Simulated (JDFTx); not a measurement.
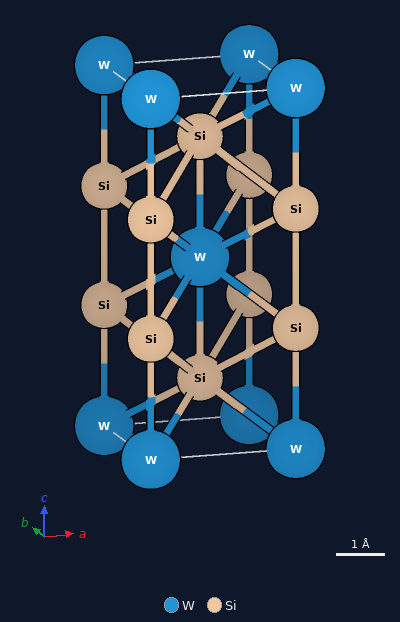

The input geometry (ball-and-stick view of the cell 2 times as large as that of the calculation, set on its symmetry axes, seen slightly off an axis). Near neighbours in the crystal (not all of them lie inside the picture): W has 10 Si at 2.60 Å; Si has 5 Si at 2.57 to 2.61 Å and 5 W at 2.60 Å.

**Run report: WSi₂, single-point calculation at one volume of an equation of state**

- system: WSi₂ (I4/mmm, 3 atoms in the cell)
- method: Kohn-Sham DFT of a periodic cell, PBE, PseudoDojo-SR-PBE-0.5-standard, no spin polarisation (JDFTx 1.7.0 (patched build))

The structure derives from an entry of the Crystallography Open Database. It belongs to a series of runs on one base structure; here: volume scaled by 0.98.

### The program's output
```
*************** JDFTx 1.7.0 (patched build) ***************

Input parsed successfully to the following command list (including defaults):
[... the input with its defaults ...]

---------- Setting up symmetries ----------

Non-trivial transmission matrix:
[   1   0   0  ]
[   0   1   0  ]
[   1   1   1  ]
with reduced lattice vectors:
[      0.000000      6.032441      3.016220  ]
[      6.032441      0.000000      3.016220  ]
[      0.000000      0.000000     -7.348530  ]

Found 16 point-group symmetries of the bravais lattice
Found 16 space-group symmetries with basis
Applied RMS atom displacement 0 bohrs to make symmetries exact.

---------- Initializing the Grid ----------
R =
[     -3.01622      3.01622      3.01622  ]
[      3.01622     -3.01622      3.01622  ]
[      7.34853      7.34853     -7.34853  ]
unit cell volume = 267.416
G =
[ 8.73786e-18    1.04157   0.427513  ]
[    1.04157 8.73786e-18   0.427513  ]
[    1.04157    1.04157 1.39348e-18  ]
Minimum fftbox size, Smin = [  68  68  68  ]
Chosen fftbox size, S = [  70  70  70  ]

---------- Initializing tighter grid for wavefunction operations ----------
R =
[     -3.01622      3.01622      3.01622  ]
[      3.01622     -3.01622      3.01622  ]
[      7.34853      7.34853     -7.34853  ]
unit cell volume = 267.416
G =
[ 8.73786e-18    1.04157   0.427513  ]
[    1.04157 8.73786e-18   0.427513  ]
[    1.04157    1.04157 1.39348e-18  ]
Minimum fftbox size, Smin = [  48  48  48  ]
Chosen fftbox size, S = [  48  48  48  ]

---------- Exchange Correlation functional ----------
Initalized PBE GGA exchange.
Initalized PBE GGA correlation.

---------- Setting up pseudopotentials ----------
Width of ionic core gaussian charges (only for fluid interactions / plotting) set to 0

Reading pseudopotential file 'pseudo/W.upf':
  'W' pseudopotential, 'PBE' functional
  Generated using ONCVPSP code by D. R. Hamann
  14 valence electrons, 4 orbitals, 8 projectors, 1001 radial grid points, with lMax = 3
    5S    l: 0   occupation:  2.0   eigenvalue: -2.905892
    5P    l: 1   occupation:  6.0   eigenvalue: -1.587650
    5D    l: 2   occupation:  4.0   eigenvalue: -0.164649
    6S    l: 0   occupation:  2.0   eigenvalue: -0.209951
  Core radius for overlap checks: 2.00 bohrs.

Reading pseudopotential file 'pseudo/Si.upf':
  'Si' pseudopotential, 'PBE' functional
  Generated using ONCVPSP code by D. R. Hamann
  4 valence electrons, 2 orbitals, 6 projectors, 1001 radial grid points, with lMax = 2
    3S    l: 0   occupation:  2.0   eigenvalue: -0.397365
    3P    l: 1   occupation:  2.0   eigenvalue: -0.149981
  Core radius for overlap checks: 1.86 bohrs.

Initialized 2 species with 3 total atoms.

Folded 1 k-points by 12x12x12 to 1728 k-points.

---------- Setting up k-points, bands, fillings ----------
Reduced to 163 k-points under symmetry.
Computing the number of bands and number of electrons
Calculating initial fillings.
nElectrons:  22.000000   nBands: 17   nStates: 163

----- Setting up reduced wavefunction bases (one per k-point) -----
average nbasis = 2874.549 , ideal nbasis = 2874.638

---------- Setting up ewald sum ----------
Optimum gaussian width for ewald sums = 2.187305 bohr.
Real space sum over 1573 unit cells with max indices [  5  5  6  ]
Reciprocal space sum over 3375 terms with max indices [  7  7  7  ]

---------- Allocating electronic variables ----------
Initializing wave functions:  linear combination of atomic orbitals
W pseudo-atom occupations:   s ( 2 2 )  p ( 6 )  d ( 4 )
Si pseudo-atom occupations:   s ( 2 )  p ( 2 )
	FillingsUpdate:  mu: +0.688449503  nElectrons: 22.000000
LCAOMinimize: Iter:   0  F: -76.7994701261516468  |grad|_K:  1.051e-03  alpha:  1.000e+00
	FillingsUpdate:  mu: +0.664947249  nElectrons: 22.000000
LCAOMinimize: Iter:   1  F: -76.8086888235973362  |grad|_K:  5.331e-05  alpha:  2.831e-01  linmin: -3.830e-02  cgtest:  1.053e-01
LCAOMinimize: Encountered beta<0, resetting CG.
	FillingsUpdate:  mu: +0.664623400  nElectrons: 22.000000
LCAOMinimize: Iter:   2  F: -76.8087513278617990  |grad|_K:  5.326e-06  alpha:  7.533e-01  linmin:  5.866e-02  cgtest: -1.447e-01
	FillingsUpdate:  mu: +0.664782154  nElectrons: 22.000000
LCAOMinimize: Iter:   3  F: -76.8087516893211557  |grad|_K:  2.816e-06  alpha:  4.495e-01  linmin: -2.763e-05  cgtest:  7.113e-02
	FillingsUpdate:  mu: +0.664723457  nElectrons: 22.000000
LCAOMinimize: Iter:   4  F: -76.8087518136338900  |grad|_K:  3.556e-07  alpha:  5.327e-01  linmin: -4.443e-04  cgtest: -7.072e-02
LCAOMinimize: Converged (|Delta F|<1.000000e-06 for 2 iters).

-------- Electronic minimization -----------
Will mix electronic density at each iteration.
	FillingsUpdate:  mu: +0.664723457  nElectrons: 22.000000
	FillingsUpdate:  mu: +0.642355933  nElectrons: 22.000000
SCF: Cycle:  0   F: -76.963536893241169   dF: -1.548e-01   |Residual|: 1.031e-01   |deigs|: 3.451e-02
	FillingsUpdate:  mu: +0.630452657  nElectrons: 22.000000
SCF: Cycle:  1   F: -76.977488388643209   dF: -1.395e-02   |Residual|: 3.992e-02   |deigs|: 2.169e-02
	FillingsUpdate:  mu: +0.630325349  nElectrons: 22.000000
SCF: Cycle:  2   F: -76.978329021472135   dF: -8.406e-04   |Residual|: 1.766e-02   |deigs|: 2.289e-03
	FillingsUpdate:  mu: +0.629730742  nElectrons: 22.000000
SCF: Cycle:  3   F: -76.978429640277625   dF: -1.006e-04   |Residual|: 2.791e-03   |deigs|: 1.590e-03
	FillingsUpdate:  mu: +0.629646941  nElectrons: 22.000000
SCF: Cycle:  4   F: -76.978435262867336   dF: -5.623e-06   |Residual|: 3.905e-04   |deigs|: 4.861e-04
	FillingsUpdate:  mu: +0.629673161  nElectrons: 22.000000
SCF: Cycle:  5   F: -76.978436177762902   dF: -9.149e-07   |Residual|: 1.143e-04   |deigs|: 3.359e-04
	FillingsUpdate:  mu: +0.629676631  nElectrons: 22.000000
SCF: Cycle:  6   F: -76.978436499061360   dF: -3.213e-07   |Residual|: 3.489e-05   |deigs|: 4.477e-04
	FillingsUpdate:  mu: +0.629675609  nElectrons: 22.000000
SCF: Cycle:  7   F: -76.978436601486493   dF: -1.024e-07   |Residual|: 2.113e-05   |deigs|: 3.439e-04
	FillingsUpdate:  mu: +0.629677958  nElectrons: 22.000000
SCF: Cycle:  8   F: -76.978436639626011   dF: -3.814e-08   |Residual|: 5.526e-06   |deigs|: 4.019e-04
	FillingsUpdate:  mu: +0.629677910  nElectrons: 22.000000
SCF: Cycle:  9   F: -76.978436651521832   dF: -1.190e-08   |Residual|: 2.368e-06   |deigs|: 1.069e-04
	FillingsUpdate:  mu: +0.629677911  nElectrons: 22.000000
SCF: Cycle: 10   F: -76.978436656743398   dF: -5.222e-09   |Residual|: 3.970e-06   |deigs|: 9.945e-05
	FillingsUpdate:  mu: +0.629678574  nElectrons: 22.000000
SCF: Cycle: 11   F: -76.978436658203265   dF: -1.460e-09   |Residual|: 2.331e-06   |deigs|: 6.874e-05
	FillingsUpdate:  mu: +0.629678163  nElectrons: 22.000000
SCF: Cycle: 12   F: -76.978436658922504   dF: -7.192e-10   |Residual|: 2.734e-06   |deigs|: 8.438e-05
	FillingsUpdate:  mu: +0.629677981  nElectrons: 22.000000
SCF: Cycle: 13   F: -76.978436659085133   dF: -1.626e-10   |Residual|: 5.960e-06   |deigs|: 4.526e-05
SCF: Converged (|Delta E|<1.000000e-09 for 2 iters).

Setting wave functions to eigenvectors of Hamiltonian

# Stress tensor in Cartesian coordinates [Eh/a0^3]:
[ -0.000267894            0            0  ]
[            0 -0.000267894            0  ]
[            0            0  -0.00030997  ]

# Ionic positions in lattice coordinates:
ion W   0.000000000000000   0.000000000000000   0.000000000000000 1
ion Si   0.665300000000000   0.665300000000000   0.000000000000000 1
ion Si   0.334700000000000   0.334700000000000   0.000000000000000 1

# Forces in Cartesian coordinates:
force W   0.000000000000000   0.000000000000000   0.000000000000000 1
force Si   0.000000000000000   0.000000000000000   0.002619191449571 1
force Si  -0.000000000000000  -0.000000000000000  -0.002619191449571 1

# Energy components:
   Eewald =      -63.0618276243440121
       EH =       13.6450442620513197
     Eloc =      -52.5667048899738845
      Enl =       13.6512195949573805
      Exc =      -19.8856990676215588
 Exc_core =        7.3729321799598315
       KE =       23.8666673623364716
-------------------------------------
     Etot =      -76.9783681826344406
       TS =        0.0000684764506975
-------------------------------------
        F =      -76.9784366590851334

IonicMinimize: Iter:   0  F: -76.978436659085133  |grad|_K:  1.235e-03
IonicMinimize: None of the convergence criteria satisfied after 0 iterations.

#--- Lowdin population analysis ---
# oxidation-state W +0.025
# oxidation-state Si +0.100 +0.100

Dumping 'run.eigStats' ...
	eMin: -2.084341 at state 0 ( [ +0.000000 +0.000000 +0.000000 ] spin 0 )
	HOMO: +0.627628 at state 150 ( [ +0.333333 +0.416667 -0.416667 ] spin 0 )
	mu  : +0.629678
	LUMO: +0.630249 at state 152 ( [ +0.333333 +0.500000 -0.416667 ] spin 0 )
	eMax: +0.938000 at state 130 ( [ +0.166667 -0.166667 +0.416667 ] spin 0 )
	HOMO-LUMO gap: +0.002621
	Optical gap  : +0.015742 at state 152 ( [ +0.333333 +0.500000 -0.416667 ] spin 0 )
Done!
```

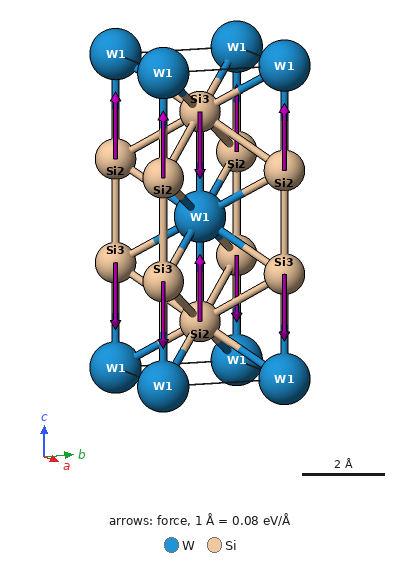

Forces on the atoms as pink arrows (ball-and-stick view of the cell 2 times as large as that of the calculation, set on its symmetry axes, seen slightly off an axis; atoms are numbered from 1 in the order of the input). The largest act on Si2, Si3 (0.13 eV/Å). The geometry is not a stationary point of this energy.

This output came from the following input.

### The input
```
lattice \
   -3.0162204237     3.0162204237     3.0162204237 \
    3.0162204237    -3.0162204237     3.0162204237 \
    7.3485295587     7.3485295587    -7.3485295587
coords-type Lattice
ion W      0.0000000000     0.0000000000     0.0000000000 1
ion Si     0.6653000000     0.6653000000     0.0000000000 1
ion Si     0.3347000000     0.3347000000     0.0000000000 1

ion-species pseudo/W.upf
ion-species pseudo/Si.upf
elec-cutoff 37 296
elec-ex-corr gga-PBE
kpoint-folding 12 12 12
elec-smearing Fermi 0.0018374661
elec-n-bands 17
electronic-SCF nIterations 100 energyDiffThreshold 1e-09
electronic-minimize nIterations 30 energyDiffThreshold 1e-7
forces-output-coords Cartesian

dump-name run.$VAR
dump End Ecomponents EigStats BandEigs Kpoints Forces Stress ElecDensity Dtot KEdensity
```

Launched with:
```bash
jdftx -c 1 -i Si2W.in -o Si2W.out
```

### Key numbers

| quantity | value |
| --- | --- |
| outcome | converged |
| space group (tolerance 0.01 Å) | I4/mmm (139) |
| electrons treated | 22 |
| free energy | −2094.6900 eV |
| Fermi energy | 17.134 eV |
| gap on the k-point mesh | none (metallic) |
| pressure | 8.29 GPa |
| largest force (length of the vector) | 0.135 eV/Å |
| hardware | 1 thread of Intel Xeon (Granite Rapids), 16 GiB of memory available, shared host |
| wall time | 4.9 min |
| peak memory | 0.71 GiB |

Spin–orbit coupling is left out, which matters for W. The cell is under a pressure of 8.3 GPa at this level, so it is not at its volume of zero pressure.
